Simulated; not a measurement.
Consider Si₁₆AgC₁₆ (cell charge +1, with a compensating background) (cell with a defect).

Input file:

```
crystal:
  lattice:
    - [3.0941201811, -5.3591733586, 0.0]
    - [-6.1882403624, 1.0e-10, 0.0]
    - [0.0, 0.0, -10.1293391981]
  atoms:
    - { symbol: Si, position: [0.3333333333, 0.1666666667, 0.0621558122] }
    - { symbol: Si, position: [0.8333333333, 0.1666666667, 0.0621558122] }
    - { symbol: Si, position: [0.3333333333, 0.6666666667, 0.0621558122] }
    - { symbol: Si, position: [0.8333333333, 0.6666666667, 0.0621558122] }
    - { symbol: Si, position: [0.1666666667, 0.3333333333, 0.5621558122] }
    - { symbol: Si, position: [0.6666666667, 0.3333333333, 0.5621558122] }
    - { symbol: Si, position: [0.1666666667, 0.8333333333, 0.5621558122] }
    - { symbol: Si, position: [0.6666666667, 0.8333333333, 0.5621558122] }
    - { symbol: Si, position: [0.5, 0.5, 0.3121004435] }
    - { symbol: Si, position: [1.0, 0.5, 0.3121004435] }
    - { symbol: Si, position: [0.5, 1.0, 0.3121004435] }
    - { symbol: Si, position: [1.0, 1.0, 0.3121004435] }
    - { symbol: Si, position: [0.5, 0.5, 0.8121004435] }
    - { symbol: Si, position: [1.0, 0.5, 0.8121004435] }
    - { symbol: Si, position: [0.5, 1.0, 0.8121004435] }
    - { symbol: Si, position: [1.0, 1.0, 0.8121004435] }
    - { symbol: C, position: [0.3333333333, 0.1666666667, 0.2501925541] }
    - { symbol: C, position: [0.8333333333, 0.1666666667, 0.2501925541] }
    - { symbol: C, position: [0.3333333333, 0.6666666667, 0.2501925541] }
    - { symbol: C, position: [0.8333333333, 0.6666666667, 0.2501925541] }
    - { symbol: C, position: [0.1666666667, 0.3333333333, 0.7501925541] }
    - { symbol: C, position: [0.6666666667, 0.3333333333, 0.7501925541] }
    - { symbol: C, position: [0.1666666667, 0.8333333333, 0.7501925541] }
    - { symbol: C, position: [0.6666666667, 0.8333333333, 0.7501925541] }
    - { symbol: C, position: [0.0, 0.0, 0.4995521901] }
    - { symbol: C, position: [0.5, 0.0, 0.4995521901] }
    - { symbol: C, position: [0.0, 0.5, 0.4995521901] }
    - { symbol: C, position: [0.5, 0.5, 0.4995521901] }
    - { symbol: C, position: [0.0, 0.0, 0.9995521901] }
    - { symbol: C, position: [0.5, 0.0, 0.9995521901] }
    - { symbol: C, position: [0.0, 0.5, 0.9995521901] }
    - { symbol: C, position: [0.5, 0.5, 0.9995521901] }
    - { symbol: Ag, position: [0.7017565679, 0.8906205456, 0.9236464017] }
total_charge: 1
basis:
  ecutwfc: 420
  xc_grid: 2
kpoints:
  mp_grid: { grid: [2, 2, 2], shift: [0.0, 0.0, 0.0] }
hamiltonian:
  xc: pbe
scf:
  occupations: { method: gaussian, width: 0.02 }
output:
  forces: true
  stress: false
  eigenvalues: true
  write_density: true
  write_potential: true
  elf: true
  volumetric_format: npy
relax:
  adjacent_minimum: "off"
  f_tol: 0.02
  max_steps: 60
```

Launched as:

```sh
dft run input.yaml --threads 4 --pin off --max-ram 8192MiB --backend cpu --events-out ev --progress --plain --runs-dir out
```

The fields are those of the relaxed geometry.

The calculation used DFT PBE, scalar-relativistic, plane waves, PAW.

Q: Predict the valence pseudo-density and electron localisation function between the atoms.

A: Si–C (1.84 Å): ρ at the midpoint is about 0.94 e/Å³; the ELF peaks at about 0.90 between the atoms.
Si–C (1.88 Å): ρ is about 0.9 e/Å³ halfway; the ELF peaks at about 0.95 between the atoms: a covalent bond.
Si–C (1.88 Å): ρ is about 0.9 e/Å³ halfway; the ELF peaks at about 0.95 between the atoms (a covalent bond).

Q: Does the calculation give a band gap?

A: It is gapped, with a Kohn–Sham gap of 1.7 eV at the computed k-points, an upper bound to the gap of this method.

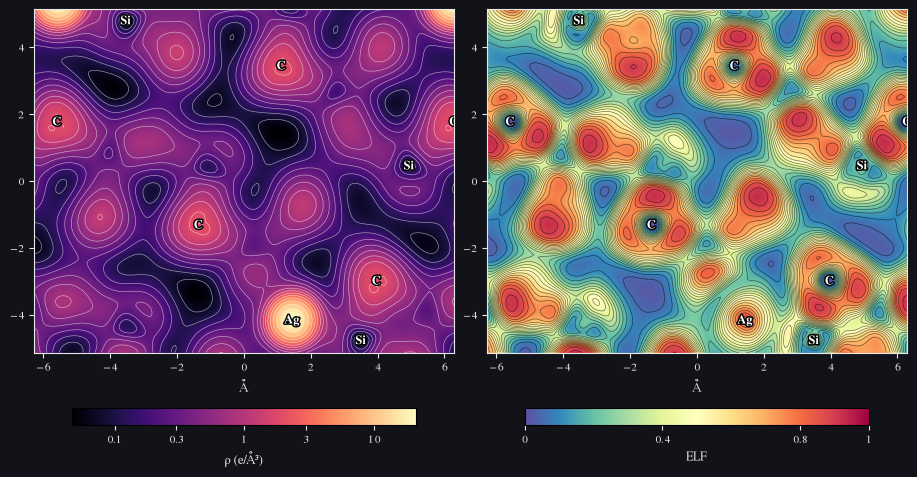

Computed valence pseudo-density and electron localisation function on the (111) plane of the calculation cell, in this order. Atoms just off the plane (Si, 0.3 Å away and C, 0.6 Å away) can leave unmarked features too.

In a PAW calculation such maps are meaningful between the atoms, not at the nuclei.

Time and hardware: a run of the PBE relaxation behind this (33 atoms in its input) took 38 s of wall time on 4 threads of AMD EPYC 9R45 (Zen 5), with a peak memory of 1.3 GiB. The host was shared with other jobs. The program was a development build.
